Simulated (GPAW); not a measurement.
# Ta2O5 (Pmmm) in GPAW: single point with LDA

Aim: the single point of Ta2O5 with LDA.

Program: GPAW 26.7.0. These are calculated values, not measurements. Logs are shortened: lines on timing, memory, paths and dates and some standing lists are left out, and cuts for length are marked. The log counts tension as positive stress, the text compression.

### 1 The crystal as given

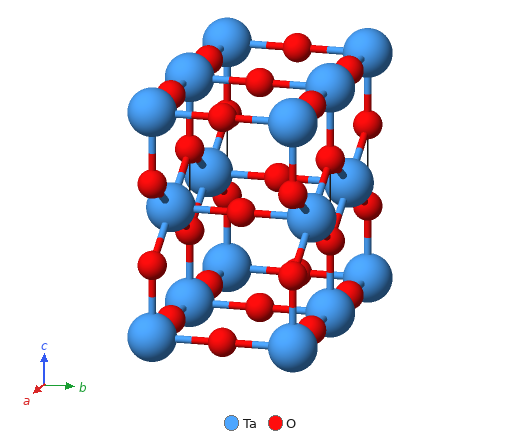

The structure, seen slightly off an axis (tantalum blue, oxygen red).

### 2 Single point, LDA

run.py reads:

```python
from ase import Atoms
from ase.dft.bandgap import bandgap
from ase.io import write
from ase.units import GPa
from gpaw import GPAW, PW

atoms = Atoms(['Ta', 'Ta', 'O', 'O', 'O', 'O', 'O'],
              cell=[[3.677, 0.0, 0.0],
                    [0.0, 3.897, 0.0],
                    [0.0, 0.0, 6.217]],
              scaled_positions=[[0.0, 0.0, 0.0],
                                [0.5, 0.0, 0.5],
                                [0.0, 0.5, 0.0],
                                [0.5, 0.0, 0.0],
                                [0.5, 0.5, 0.5],
                                [0.0, 0.0, 0.681],
                                [0.0, 0.0, 0.319]],
              pbc=True)

calc = GPAW(mode=PW(550),
            xc='LDA',
            kpts={'size': (5, 5, 3), 'gamma': True},
            occupations={'name': 'fermi-dirac', 'width': 0.05},
            nbands=49,
            maxiter=120,
            txt='gpaw.txt')
atoms.calc = calc
energy = atoms.get_potential_energy()
forces = atoms.get_forces()
stress = atoms.get_stress()
calc.write('gs.gpw')
write('result.traj', atoms)
print(f'Energy: {energy:.6f} eV')
print('Forces (eV/A):')
print(forces.round(4))
print('Stress (GPa):', (stress / GPa).round(3))
print('Fermi level:', round(calc.get_fermi_level(), 4), 'eV')
print(f'Gap: {bandgap(calc)[0]:.4f} eV, direct: {bandgap(calc, direct=True)[0]:.4f} eV')
```

Potentials or basis: the program's PAW data sets (release 1.2.1) made for this functional, pw.

Started as:

```
> OMP_NUM_THREADS=1 python run.py
```

gpaw.txt:

```text
__  _  _
 | _ |_)|_||  |
 |__||  | ||/\| - 26.7.0

Input parameters:
  mode=PW(ecut=550.0),
  kpts=MonkhorstPack(size=(5, 5, 3), gamma=True),
  maxiter=120,
  nbands=49,
  occupations=Occupations(name='fermi-dirac', width=0.05),
  xc=XC(name='LDA')

Diagonalizing LCAO Hamiltonian
Converting LCAO to pw mode
   .--------.
  /|        |
 * |        |
 | |        |
 | |        |
 O |   O    |
 | |  Ta    |
 O |        |
 | .--------.
 |O        /
 Ta---O---*

Atoms  # Å, Bohr magnetons
|   | symbol |        x |        y |        z |    initial magnetic moments |
|---|--------|----------|----------|----------|-----------------------------|
| 0 |     Ta | 0.000000 | 0.000000 | 0.000000 | ( 0.0000,  0.0000,  0.0000) |
| 1 |     Ta | 1.838500 | 0.000000 | 3.108500 | ( 0.0000,  0.0000,  0.0000) |
| 2 |      O | 0.000000 | 1.948500 | 0.000000 | ( 0.0000,  0.0000,  0.0000) |
| 3 |      O | 1.838500 | 0.000000 | 0.000000 | ( 0.0000,  0.0000,  0.0000) |
| 4 |      O | 1.838500 | 1.948500 | 3.108500 | ( 0.0000,  0.0000,  0.0000) |
| 5 |      O | 0.000000 | 0.000000 | 4.233777 | ( 0.0000,  0.0000,  0.0000) |
| 6 |      O | 0.000000 | 0.000000 | 1.983223 | ( 0.0000,  0.0000,  0.0000) |

Unit cell  # Å
| periodic |        x |        y |        z |  lengths |    angles |
|----------|----------|----------|----------|----------|-----------|
|      yes | 3.677000 | 0.000000 | 0.000000 | 3.677000 | 90.000000 |
|      yes | 0.000000 | 3.897000 | 0.000000 | 3.897000 | 90.000000 |
|      yes | 0.000000 | 0.000000 | 6.217000 | 6.217000 | 90.000000 |

Number of symmetries: 8
Symmetry operations  # r_c * U_cc + t_c -> r_c
|   | kind |            matrix            |
|---|------|------------------------------|
| 0 |  E   |  1, 0, 0,  0, 1, 0,  0, 0, 1 |
| 1 |  σ   |  1, 0, 0,  0, 1, 0,  0, 0,-1 |
| 2 |  σ   |  1, 0, 0,  0,-1, 0,  0, 0, 1 |
| 3 |  C2  |  1, 0, 0,  0,-1, 0,  0, 0,-1 |
| 4 |  σ   | -1, 0, 0,  0, 1, 0,  0, 0, 1 |
| 5 |  C2  | -1, 0, 0,  0, 1, 0,  0, 0,-1 |
| 6 |  C2  | -1, 0, 0,  0,-1, 0,  0, 0, 1 |
| 7 |  i   | -1, 0, 0,  0,-1, 0,  0, 0,-1 |

BZ-sampling:
  Number of BZ points: 75
  Number of IBZ points: 18

  Monkhorst-Pack size: [5, 5, 3]
  Monkhorst-Pack shift: [0, 0, 0]

K-points  # in reciprocal-cell coordinates
|     |                                coordinates |     weight |
|-----|--------------------------------------------|------------|
|   0 | (  0.00000000,   0.00000000,   0.00000000) | 0.01333333 |
|   1 | (  0.00000000,   0.00000000,   0.33333333) | 0.02666667 |
|   2 | (  0.00000000,   0.20000000,   0.00000000) | 0.02666667 |
|   3 | (  0.00000000,   0.20000000,   0.33333333) | 0.05333333 |
|   4 | (  0.00000000,   0.40000000,   0.00000000) | 0.02666667 |
|   5 | (  0.00000000,   0.40000000,   0.33333333) | 0.05333333 |
|   6 | (  0.20000000,   0.00000000,   0.00000000) | 0.02666667 |
|   7 | (  0.20000000,   0.00000000,   0.33333333) | 0.05333333 |
|   8 | (  0.20000000,   0.20000000,   0.00000000) | 0.05333333 |
|   9 | (  0.20000000,   0.20000000,   0.33333333) | 0.10666667 |
| ... |                                            |            |
|  17 | (  0.40000000,   0.40000000,   0.33333333) | 0.10666667 |

Plane wave coefficients: 2628
Cutoff: 550.0 eV

Spin-components: 1 (collinear spins)
Bands:           49
Projectors:      37
Spin-degeneracy: 2
Datatype:        complex128

Parallelization:
  kpt:    1
  domain: 1
  band:   1

Density:
  Valence electrons: 56.0
  Components: 1
  Grid points: [20 24 35]
  Charge: 0.0  # |e|

Potential:
  Grid points: [20 24 35]

species:
  Ta:
    name:    Tantalum
    Z:       73.0
    valence: 13
    core:    60
    charge:  0.0  # [|e|]
    compensation charges:
      type: gauss
      rc: 0.42  # [Å]
      lmax: 2
    cutoffs:
      filter: 2.36  # [Å]
      core: 3.45  # [Å]
    projectors
    | kind |    occ | energy [eV] | rcut [Å] |
    |------|--------|-------------|----------|
    |   5s |  2.000 |     -72.979 |    1.365 |
    |   6s |  2.000 |      -5.599 |    1.365 |
    |   5p |  6.000 |     -39.590 |    1.349 |
    |   6p |  0.000 |      -1.483 |    1.349 |
    |   5d |  3.000 |      -3.794 |    1.307 |
    |    d |        |      23.417 |    1.307 |

    Using partial waves for Ta as LCAO basis

  O:
    name:    Oxygen
    Z:       8.0
    valence: 6
    core:    2
    charge:  0.0  # [|e|]
    compensation charges:
      type: gauss
      rc: 0.21  # [Å]
      lmax: 2
    cutoffs:
      filter: 1.17  # [Å]
      core: 0.83  # [Å]
    projectors
    | kind |    occ | energy [eV] | rcut [Å] |
    |------|--------|-------------|----------|
    |   2s |  2.000 |     -23.752 |    0.688 |
    |   2p |  4.000 |      -9.195 |    0.598 |
    |    s |        |       3.459 |    0.688 |
    |    p |        |      18.016 |    0.598 |
    |    d |        |       0.000 |    0.619 |

    Using partial waves for O as LCAO basis

Reference energy: -857984.179505  # eV

eigensolver:
  PPCG
  Converge bands: occupied
  niter=2

density mixing:
  MSR1-Mixer
  Pratt-step length: 0.05
  Maximum mixing coefficient: 0.75
  Old densities: 10
  SVD Regularization: 0.005
  Good broyden scale: 1.0
  Trust region scale: 1.0
  Backstep threshold: 4.0
  History deletion threshold: 6.0
  Fourier metric: weight=20.0, sigma=0.015

occupation numbers:
  Fermi-Dirac:
    width: 0.0500  # eV

poisson solver:
  ecut: 4400.0  # eV

xc functional:
  name: None

convergence criteria:
- Maximum [total energy] change in last 3 cyles: 0.0005 eV / valence electron
- Maximum integral of absolute [dens]ity change: 0.0001 electrons / valence electron
- Maximum integral of absolute [eigenst]ate change: 4e-08 eV^2 / valence electron
maximum number of iterations: 120

SCF iterations
|iter     | |      energy | eigst |  dens |
|---------|-|-------------|-------|-------|
|iter:   1| |  -80.092327 | +0.14 |       |
|iter:   2| |  -76.880218 | -1.65 | -0.77 |
|iter:   3| |  -68.903064 | -0.75 | -0.83 |
|iter:   4| |  -68.938459 | -1.73 | -1.42 |
|iter:   5| |  -68.637202 | -2.40 | -1.56 |
|iter:   6| |  -68.611276 | -2.79 | -1.83 |
|iter:   7| |  -68.590640 | -3.45 | -2.09 |
|iter:   8| |  -68.589578c| -4.60 | -2.71 |
|iter:   9| |  -68.589498c| -5.09 | -2.97 |
|iter:  10| |  -68.588979c| -5.58 | -3.25 |
|iter:  11| |  -68.588937c| -6.60 | -3.99 |
|iter:  12| |  -68.588940c| -7.83c| -4.37c|

Converged in 12 steps
Energy contributions relative to reference atoms: (reference = -857984.179505)

Energy contributions:
  Kinetic:          50.323630
  Coulomb:         -61.117438
  Zero:              0.284088
  External:          0.000000
  Xc:              -58.077949
  Entropy:          -0.002544
  Spinorbit:         0.000000
  ----------------------------
  Free energy:     -68.590212
  Extrapolated:    -68.588940

dipole moment: (-44.245386, -61.055475, -57.368641)  # |e|*Ang

Fermi level: 5.469
Eigenvalues  # (at kpt = [0.000, 0.000, 0.000])
| band index |      eig [eV] | occ [0-2] |
|------------|---------------|-----------|
|          0 |       -64.544 |     2.000 |
|        ... |               |           |
|         20 |         2.565 |     2.000 |
|         21 |         3.009 |     2.000 |
|         22 |         3.159 |     2.000 |
|         23 |         3.448 |     2.000 |
|         24 |         3.817 |     2.000 |
|         25 |         4.480 |     2.000 |
|         26 |         4.539 |     2.000 |
|         27 |         4.743 |     2.000 |
|         28 |         5.622 |     0.089 |
|         29 |         6.089 |     0.000 |
|         30 |         6.470 |     0.000 |
|         31 |         7.442 |     0.000 |
|         32 |         7.631 |     0.000 |
|         33 |         8.974 |     0.000 |
|         34 |        10.377 |     0.000 |
|         35 |        11.191 |     0.000 |
|        ... |               |           |
|         48 |        22.984 |     0.000 |

Gap: 0.359 eV
Transition (v -> c):
  (s=0, k=17, n=27, [0.40, 0.40, 0.33]) -> (s=0, k=0, n=28, [0.00, 0.00, 0.00])
Direct/indirect transitions are different
Direct gap: 0.515 eV
Transition at: (s=0, k=16, n=27, [0.40, 0.40, 0.00])

Forces  # eV/Ang
|        x |       y |        z |
|----------|---------|----------|
|  0.00000 | 0.00000 |  0.00000 |  # Ta   0
| -0.00000 | 0.00000 |  0.00000 |  # Ta   1
|  0.00000 | 0.00000 |  0.00000 |  # O    2
|  0.00000 | 0.00000 |  0.00000 |  # O    3
|  0.00000 | 0.00000 |  0.00000 |  # O    4
|  0.00000 | 0.00000 | -0.71865 |  # O    5
|  0.00000 | 0.00000 |  0.71865 |  # O    6

Stress tensor  # eV/Ang^3
|        x |        y |        z |
|----------|----------|----------|
| 0.092809 | 0.000000 | 0.000000 |
| 0.000000 | 0.148439 | 0.000000 |
| 0.000000 | 0.000000 | 0.024978 |

# Writing to gs.gpw (mode='')
```

Wall time 58 s (1 thread of Arm Neoverse V1, shared host); peak memory 0.21 GiB.

These settings aren't checked as converged: the numbers below hold their error.

What came out:

```
Free energy            : -68.5902 eV
Pressure               : -14.2 GPa
Largest force          : 0.719 eV/Å
Band gap on the k mesh : 0.36 eV, indirect (least direct gap 0.52 eV)
```

Caveat: the cutoff is short for stress and forces, so pressures can be off by a GPa or more; spin-orbit coupling is left out, which moves the levels of the heavy elements; an odd mesh through Γ misses points on the zone boundary, where band edges often lie.
